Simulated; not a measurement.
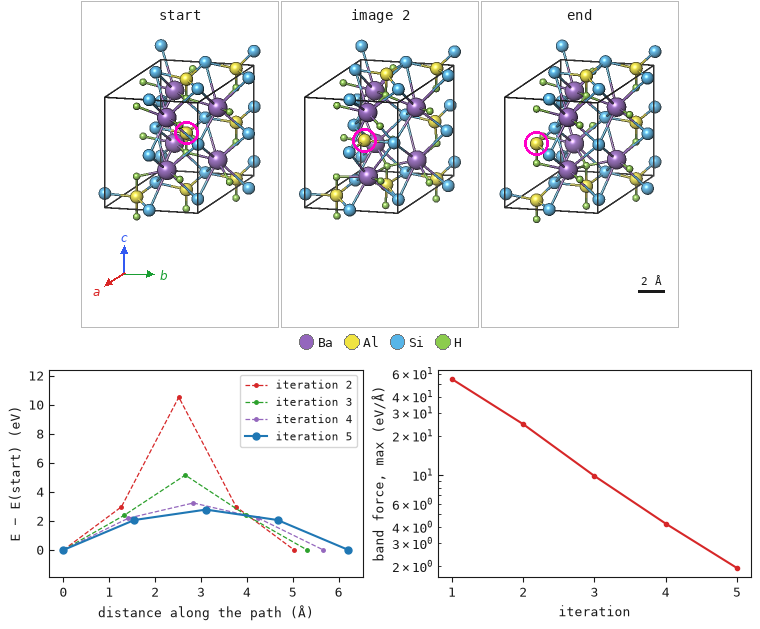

A nudged-elastic-band calculation for a defect cell of composition Ba6Al5Si6H6 (cell charge −3) with an Al vacancy (23 atoms in the cell). Images are numbered from 0 (start) to 4 (end). The plot follows the band through its iterations. Style: ball-and-stick. Shown: the simulation cell (origin moved), from a free direction. The moving atom is ringed, with any periodic copies. Bonds to atoms that aren't drawn are left out.

Theory: DFT PBEsol, scalar-relativistic, plane waves, PAW. Set-up: plane-wave cutoff 420 eV; k-point mesh 3 × 3 × 2; Gaussian smearing 0.05 eV; 3 movable images; no climbing image; force threshold 0.05 eV/Å; iteration limit 5.

Question: Judge this run.

Answer: The result isn't final. The band hadn't converged when the run stopped after 5 iterations. The largest component of the band force went from 55 to 1.9 eV/Å. The barrier read from it is provisional: over the last two iterations the highest image moved from 5.16 eV to 2.78 eV. The first iteration put the highest image at 24.66 eV. The barrier is about 2.78 eV in both directions, with image 2 at the top; the ends have the same energy.

Limits of the set-up: the periodic images lie only 7.4 Å apart, so the values are limited by the cell's size; the cell is charged, on a uniform background, and energies carry no finite-size correction.

The run took of the order of 10 core-minutes on a shared host.
